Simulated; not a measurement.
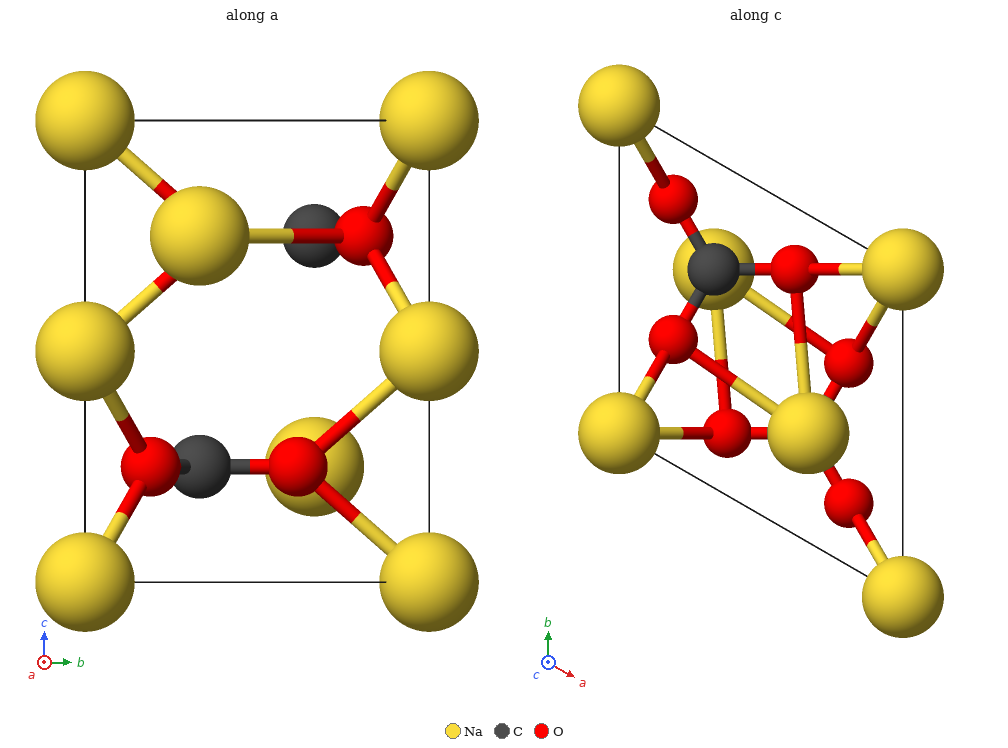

An orthographic ball-and-stick view of the structure, along the a axis and along the c axis. One conventional unit cell is framed, with atoms on its boundary repeated.

Na2CO3, space group P6_3/mmc (No. 194), a = 5.20 Å, b = 5.20 Å, c = 6.05 Å, α = 90.00°, β = 90.00°, γ = 120.00°.

Setup: DFT, r2SCAN+rVV10, plane waves, PAW; an energy cutoff of 500 eV, Brillouin-zone sampling on a 6×6×6 mesh, Fermi-Dirac smearing of 0.03 eV, no spin polarisation.

Is the electronic structure metallic or gapped?

Answer. An insulator at this level, with a gap of 3.97 eV, direct.

What is the pressure at this volume?

Answer. The computed pressure is 0.0 GPa, close to zero.

The model was built from a structure listed in the Materials Project. Earlier steps of the study may have refined or changed the cell and positions. The program was used for an electronic-structure calculation on it.

Run time: the r2SCAN+rVV10 single point behind this (12 atoms in its input) needed 8.2 s of wall time on 4 threads of Intel Xeon at 2.6 GHz (Ice Lake), with a peak memory of 1.1 GiB. The host was shared, so the time is rough. The program was a development build.
